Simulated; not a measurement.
# Run report: ZrSe2, single-point calculation

- system: ZrSe2 (P-3m1, 3 atoms in the cell)
- method: DFT PBEsol+D3(BJ), scalar-relativistic, plane waves, PAW, PAW set soft_1, no spin polarisation

The structure derives from an entry of the Crystallography Open Database. Figures and captions count atoms from 1; the log counts them from 0 in places.

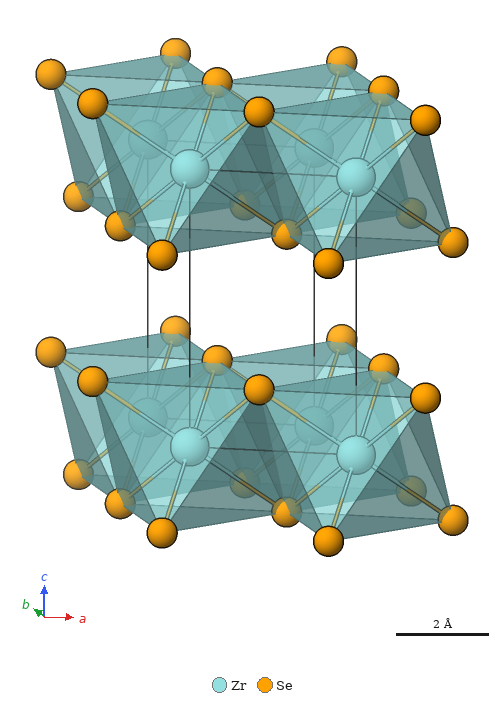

Fig. 1: The structure (polyhedral view of the cell of the calculation, seen slightly off an axis; polyhedra are completed across the faces of the cell). An atom can appear more than once, as a periodic image.

Input:
```yaml
crystal:
  lattice:
    - [3.7979980586, 0.0, 0.0]
    - [-1.8989990293, 3.2891628022, 0.0]
    - [0.0, 0.0, 6.192]
  atoms:
    - { symbol: Zr, position: [0.0, 0.0, 0.0] }
    - { symbol: Se, position: [0.3333333333, 0.6666666667, 0.25] }
    - { symbol: Se, position: [0.6666666667, 0.3333333333, 0.75] }
basis:
  ecutwfc: 420
kpoints:
  mp_grid: { grid: [6, 6, 4] }
hamiltonian:
  xc: pbesol
  pseudopotentials: { kind: paw, paw: { folder: soft_1 } }
  dispersion: d3bj
scf:
  occupations: { method: gaussian, width: 0.1 }
output:
  forces: true
  stress: true
  eigenvalues: true
```

Hardware: 2 threads of Arm Neoverse N1, 98 GiB of memory available, shared host.

Command:
```bash
dft run input.yaml --threads 2 --pin off --max-ram 4096MiB --backend cpu --events-out ev --progress --plain --runs-dir out
```

What the program printed:
```
Warning: [file] the record states the generating functional pbe (its physics header spells it `PBE`), which answers neither for hamiltonian.xc's functional nor for the pbesol family's — results may be inconsistent (PPs are generated against a specific XC)
Warning: [file] the record states the generating functional pbe (its physics header spells it `PBE`), which answers neither for hamiltonian.xc's functional nor for the pbesol family's — results may be inconsistent (PPs are generated against a specific XC)
Engine: dft, aarch64-unknown-linux-gnu
Pseudopotentials: kind: paw
Pseudopotential: Zr, paw, valence charge 12, recommended cutoff 420 eV (normal), [file]
Pseudopotential: Se, paw, valence charge 16, recommended cutoff 420 eV (normal), [file]
Functional definition: PBEsol
  exchange = pbesol_x
  correlation = pbesol_c
Crystal: 3 atoms, lattice volume = 77.352 Å³
Basis set: ecut = 420 eV, 1521 PW (Γ), exchange–correlation on 54×54×90 points (8 copies of the dense FFT grid, shifted against one another)
Bands: 27, of which v1, the nominal top of the filled ones, is band 22 counted from 1 (21 counted from 0)
Symmetry: 12 space group operations
Space group: P-3m1 (ITA 164), of the structure as read, at distance tolerance 4.3e-5 Å
k-points: 24 of 144
Non-local potential: Zr, projectors of the file, l = 0: 3, l = 1: 2, l = 2: 2, l = 3: 1
Non-local potential: Se, projectors of the file, l = 0: 2, l = 1: 2, l = 2: 3, l = 3: 1
PAW form: soft (Blöchl's): semilocal exchange-correlation on the pseudo side does not see the compensation charge
PAW frozen core: Zr, regenerated for the run's functional, and the local potential with it (the file was generated under x = pbe(κ = 0.804, μ = 0.2195149727645171), c = pbe(β = 0.06672455060314922))
PAW frozen core: Se, regenerated for the run's functional, and the local potential with it (the file was generated under x = pbe(κ = 0.804, μ = 0.2195149727645171), c = pbe(β = 0.06672455060314922))
PAW one-centre angular grid: Zr, 590 points (default); XC on 64 Gauss nodes
PAW one-centre angular grid: Se, 590 points (default); XC on 64 Gauss nodes
Initial density: superposition of atomic densities (chi_scale 0.1, normalization cell, long waves kept (reshape's long-wave potential 0.07 eV rms))
Initial wavefunctions: pseudopotential atomic-orbital guess
Functional: x = pbesol(κ = 0.804, μ = 0.12345679012345678), c = pbesol(β = 0.046)
SCF iter   1: F=—  HF=-14985.133782 eV  |F-HF|=—  |Δ(HF+E_count)|=         —  Δρ=8.15e-2  dr2=2.01e1  ethr=3.10e-3  ⟨swp⟩=6.0  Hψ=2731  notcnv=0
preconditioner: auto → LDOS  [metal: Δε(μ)=0.097 eV  Ē_g=7.025 eV  σ=0.100 eV  W_gap=0.45  n_scr=22 (ndim 8)  ℏωp=16.9 eV  f_vac=0.026  D(μ)=1.64/eV (n_scr^D=8)  β→1.0]
SCF iter   2: F=—  HF=-14983.651914 eV  |F-HF|=—  |Δ(HF+E_count)|=    1.48e0  Δρ=5.42e-2  dr2=6.85e0  ethr=3.10e-3  ⟨swp⟩=4.0  Hψ=1717  notcnv=0  defer=3
preconditioner: auto → Resta (q_TF=auto, 2.483 Å⁻¹)  ε∞=4.8  [insulator: Δε(μ)=0.923 eV  Ē_g=8.664 eV  σ=0.100 eV  W_gap=1.00  n_scr=22 (ndim 8)  ℏωp=16.9 eV  f_vac=0.056  D(μ)=0.00/eV (n_scr^D=0)  ε∞_Penn≈4.8  β→0.5]
SCF iter   3: F=—  HF=-14982.219330 eV  |F-HF|=—  |Δ(HF+E_count)|=    1.43e0  Δρ=1.50e-2  dr2=3.01e-1  ethr=3.10e-3  ⟨swp⟩=3.6  Hψ=1313  notcnv=0  defer=17
SCF iter   4: F=—  HF=-14982.164747 eV  |F-HF|=—  |Δ(HF+E_count)|=   5.46e-2  Δρ=4.68e-3  dr2=2.60e-2  ethr=6.84e-4  ⟨swp⟩=2.0  Hψ=894  notcnv=0  defer=20
SCF iter   5: F=—  HF=-14982.161500 eV  |F-HF|=—  |Δ(HF+E_count)|=   3.25e-3  Δρ=1.12e-3  dr2=2.70e-3  ethr=5.91e-5  ⟨swp⟩=2.0  Hψ=836  notcnv=0  defer=20
SCF iter   6: F=—  HF=-14982.161479 eV  |F-HF|=—  |Δ(HF+E_count)|=   2.09e-5  Δρ=4.04e-4  dr2=3.50e-4  ethr=6.14e-6  ⟨swp⟩=2.0  Hψ=748  notcnv=0  defer=20
SCF iter   7: F=—  HF=-14982.161462 eV  |F-HF|=—  |Δ(HF+E_count)|=   1.67e-5  Δρ=1.01e-4  dr2=8.54e-6  ethr=7.95e-7  ⟨swp⟩=2.0  Hψ=1131  notcnv=0  defer=20
SCF iter   8: F=—  HF=-14982.161461 eV  |F-HF|=—  |Δ(HF+E_count)|=   1.65e-6  Δρ=3.42e-5  dr2=1.26e-6  ethr=1.94e-8  ⟨swp⟩=2.0  Hψ=1151  notcnv=0  defer=20
SCF iter   9: F=-14982.161462 eV  HF=-14982.161462 eV  |F-HF|=9.42e-8  |Δ(HF+E_count)|=   1.20e-6  Δρ=8.47e-6  dr2=7.73e-8  ethr=2.27e-10  ⟨swp⟩=8.3  Hψ=3153  notcnv=0
SCF 1 converged in 9 iterations: F = -14982.161462 eV  dr2 = 7.73e-8
  greatest PAW one-centre occupation: 1.000 electrons in one spin orbital (limit 2), on the Se atom at site 2 (counted from 0), in its partial waves of l = 2
SCF converged after 9 iterations
Free energy (F): -14982.161462 eV
Harris-Foulkes:  -14982.161462 eV  (|F-HF|=9.42e-8)
Internal energy: -14982.161327 eV  (E = F + TS)
E sigma→0 (E₀):  -14982.161394 eV
Entropy (-TS):   -0.000135 eV (-0.045 meV/atom)
Fermi energy:    8.470170 eV
--- Per-component energies (eV) ---
  E_band       = -915.484739
  E_kinetic    = 536.975175
  E_local      = -6336.824531  (includes V_loc(G=0)·N_el)
  E_nonlocal   = -631.190989
  E_hartree    = 3176.165228
  E_xc         = -323.103493
  E_vxc        = -363.377971  (∫ρ·V_xc dr)
  E_paw        = -7081.984234  (= ΣΔE_a)
  E_vpaw       = -473.397347  (= ΣTr[D̂ρ^β])
  E_aug_tail   = -0.000789  (compensation charges beyond the density's cutoff)
  E_ewald      = -4323.302722
  E_disp       = -1.077597  (pairwise vdW)
  E_core_change = 2.182625  (= ΣΔE_core)
  E_smearing   = -0.000135  (= −TS)
  E_closure    = -0.000000  (closes the sum)
  Σ components = -14982.161462   (vs F -14982.161462, Δ=0.00e0)
--- Forces (eV/Å), atoms counted from 1 ---
  atom   1  Zr    -0.00000000     0.00000000     0.00000000
  atom   2  Se     0.00000000     0.00000000     0.08704355
  atom   3  Se     0.00000000    -0.00000000    -0.08704355
  max |Σ_I F_I| component: 1.16e-18 eV/Å
--- Stress (GPa, compression-positive) ---
       -3.990946       0.000000       0.000000
        0.000000      -3.990946      -0.000000
        0.000000      -0.000000      -2.245267
  P = ⅓ Tr σ = -3.4091 GPa (-34.091 kbar)
--- Band table (eV; the first three rows and the last of 24) ---
  k-point 0: bands = ["-41.0481", "-38.6233", "-38.6233", "-38.6231", "-38.6231", "-38.6181", "-38.6179", "-38.6149", "-38.6149", "-38.6148", "-38.6148", "-19.1338", "-19.0175", "-19.0175", "-4.9102", "-3.6431", "3.6007", "5.5879", "5.5879", "8.2756", "8.2756", "8.3246", "9.3305", "9.3305", "9.8542", "12.6554", "12.6554"]
  k-point 1: bands = ["-41.0481", "-38.6233", "-38.6233", "-38.6231", "-38.6231", "-38.6181", "-38.6179", "-38.6149", "-38.6149", "-38.6147", "-38.6147", "-19.1340", "-19.0175", "-19.0175", "-4.8015", "-3.8092", "4.0284", "5.6109", "5.6109", "7.2930", "8.1909", "8.1909", "9.3167", "9.3167", "10.1344", "12.8491", "12.8491"]
  k-point 2: bands = ["-41.0481", "-38.6234", "-38.6234", "-38.6230", "-38.6230", "-38.6180", "-38.6180", "-38.6149", "-38.6149", "-38.6147", "-38.6147", "-19.1341", "-19.0175", "-19.0175", "-4.6441", "-4.0217", "4.7201", "5.6348", "5.6348", "6.2306", "8.1090", "8.1090", "9.3023", "9.3023", "10.2314", "13.0555", "13.0555"]
  k-point 23: bands = ["-41.0373", "-38.6233", "-38.6232", "-38.6232", "-38.6198", "-38.6176", "-38.6176", "-38.6145", "-38.6145", "-38.6145", "-38.6144", "-19.1459", "-19.1459", "-19.0831", "-3.7068", "-3.7068", "4.5680", "4.5680", "4.9357", "5.9373", "6.3152", "6.3152", "10.0329", "10.4865", "10.4865", "13.1889", "13.1889"]
```

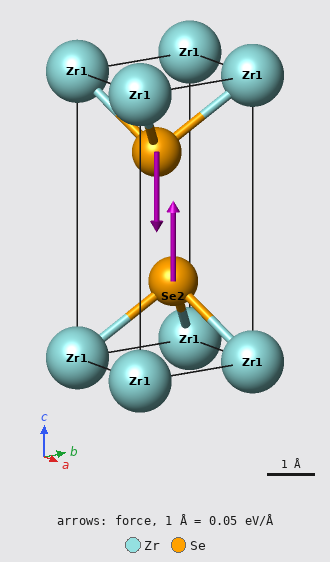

Fig. 2: Forces on the atoms as pink arrows (ball-and-stick view of the cell of the calculation, seen slightly off an axis; atoms are numbered from 1 in the order of the input). The largest act on Se2, Se3 (0.09 eV/Å). The geometry is not a stationary point of this energy.

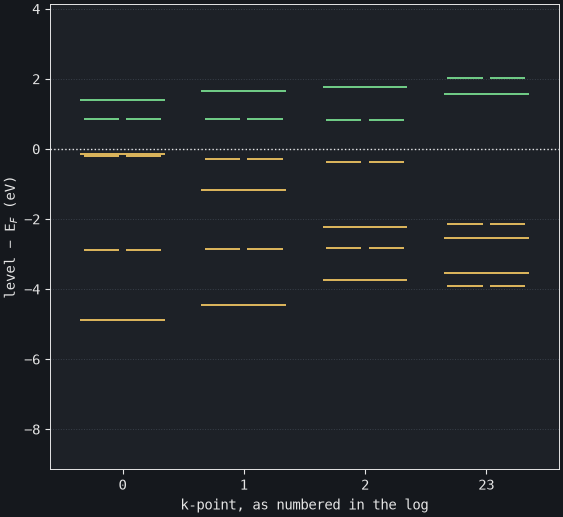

Fig. 3: Kohn–Sham levels near the Fermi level (dotted) at the few k-points that the log prints; levels within 0.02 eV of each other stand side by side. Among these points the highest filled and lowest empty levels are 0.98 eV apart; the gap on the full mesh, 0.31 eV, has an edge at a point that isn't printed.

Results in brief:

```csv
quantity,value
outcome,converged
space group (tolerance 0.01 Å),P-3m1 (164)
electrons treated,44
free energy,−14982.1615 eV
Fermi energy,8.470 eV
gap on the k-point mesh,0.31 eV
pressure,−3.41 GPa
largest force (length of the vector),0.087 eV/Å
wall time,3.5 s (CPU time 6.4 s)
peak memory,0.36 GiB
```

Notes:

The program warns: the PAW datasets were made with another functional.
